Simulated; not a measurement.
H$_{3}$Ru$_{12}$N (slab)

```cif
data_structure
_symmetry_space_group_name_H-M 'P 1'
_symmetry_Int_Tables_number 1
_cell_length_a 5.3952
_cell_length_b 5.3952
_cell_length_c 23.6479
_cell_angle_alpha 90.000
_cell_angle_beta 90.000
_cell_angle_gamma 120.000
_cell_volume 596.12
loop_
_atom_site_label
_atom_site_type_symbol
_atom_site_fract_x
_atom_site_fract_y
_atom_site_fract_z
_atom_site_occupancy
Ru1 Ru 0.16667 0.33333 0.35944 1
Ru2 Ru 0.16667 0.83333 0.35944 1
Ru3 Ru 0.66667 0.33333 0.35944 1
Ru4 Ru 0.66667 0.83333 0.35944 1
Ru5 Ru 0.33333 0.16667 0.44607 1
Ru6 Ru 0.33253 0.66628 0.44733 1
Ru7 Ru 0.83375 0.16747 0.44733 1
Ru8 Ru 0.83372 0.66625 0.44733 1
Ru9 Ru 0.16674 0.33318 0.53423 1
Ru10 Ru 0.16682 0.83355 0.53423 1
Ru11 Ru 0.66645 0.33326 0.53423 1
Ru12 Ru 0.66667 0.83333 0.53627 1
N1 N 0.66667 0.83333 0.62953 1
H1 H 0.54678 0.62655 0.64334 1
H2 H 0.87345 0.92022 0.64334 1
H3 H 0.57978 0.95322 0.64334 1
```

Computed without spin polarisation.

Level of theory: DFT PBE+D3(BJ), scalar-relativistic, plane waves, PAW.

The density is the valence pseudo-density of a PAW calculation; it isn't the true density close to the nuclei.

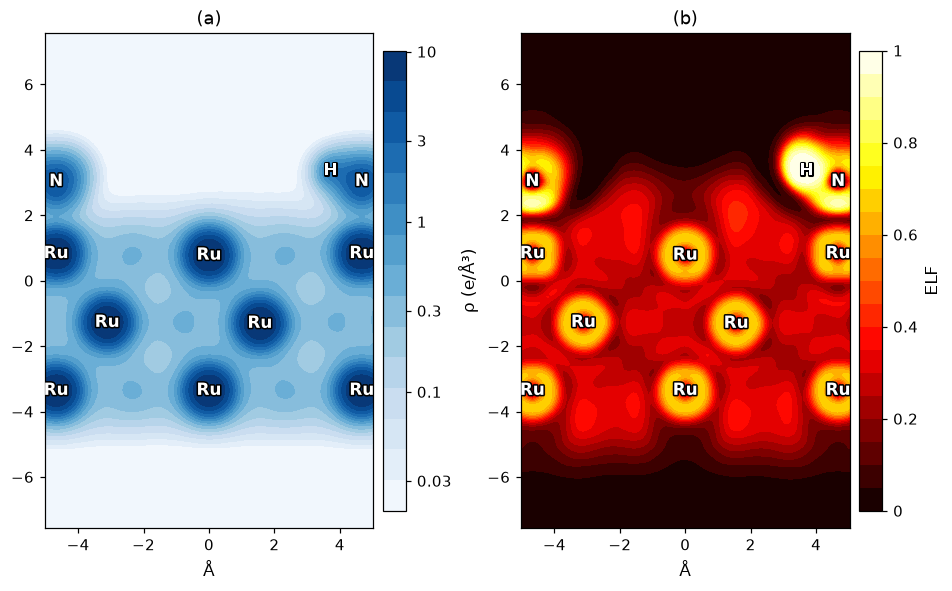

Figure 1. (a) valence charge density (pseudo); (b) ELF on the (110) plane of the calculation cell, a cut from vacuum to vacuum.

**What do the fields say about this system?**

- Atoms in the plane: Ru, N and H.
- N–H (1.02 Å): ρ at the midpoint is about 2.9 e/Å³; the ELF climbs to about 1 towards the hydrogen, as it does in any bond to H: an ordinary covalent bond to hydrogen.
- Ru–N (2.21 Å): ρ is about 0.55 e/Å³ halfway; the ELF peaks at about 0.90 in the valence shell of N, 0.7 Å from its nucleus, and is about 0.20 at the midpoint.
- Ru–Ru (2.57 Å): the density is about 0.5 e/Å³ at the midpoint; the ELF is about 0.35 at the midpoint.
- Ru–Ru (2.62 Å): ρ is about 0.46 e/Å³ halfway; the ELF is about 0.35 at the midpoint.
- The density dies away to nearly zero in the vacuum.
- The features right at Ru lie inside the PAW spheres, where the map follows smoothed inner orbitals and isn't to be read closely.

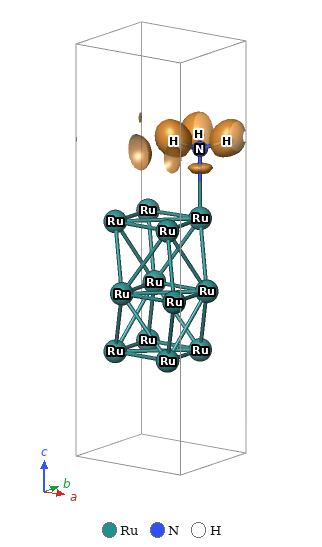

Figure 2. Isosurface of the electron localisation function at 0.85 (orange), seen slightly off an axis. Core shells and regions of very low density are left out. Sticks mark near contacts.

**Identify the bonds, lone pairs and shells in this picture.**

The surface consists of three regions around hydrogen nuclei and one lobe of the valence shell of N pointing towards Ru (polar bonds), counted in one cell of 16 atoms. Counts are for one cell; the picture repeats the cell along the surface.

**Does the calculation give a band gap?**

It has no gap at the Fermi level at this level of theory.

Run time: the PBE+D3(BJ) relaxation behind this (16 atoms in its input) took 65 s of wall time on 8 threads of Intel Xeon 6975P-C (Granite Rapids), with a peak memory of 2.6 GiB. Command: `dft run input.yaml --threads 8 --pin off --max-ram 22528MiB --backend cpu --events-out ev --progress --plain --runs-dir out`. The host was shared, and the program was a development build.
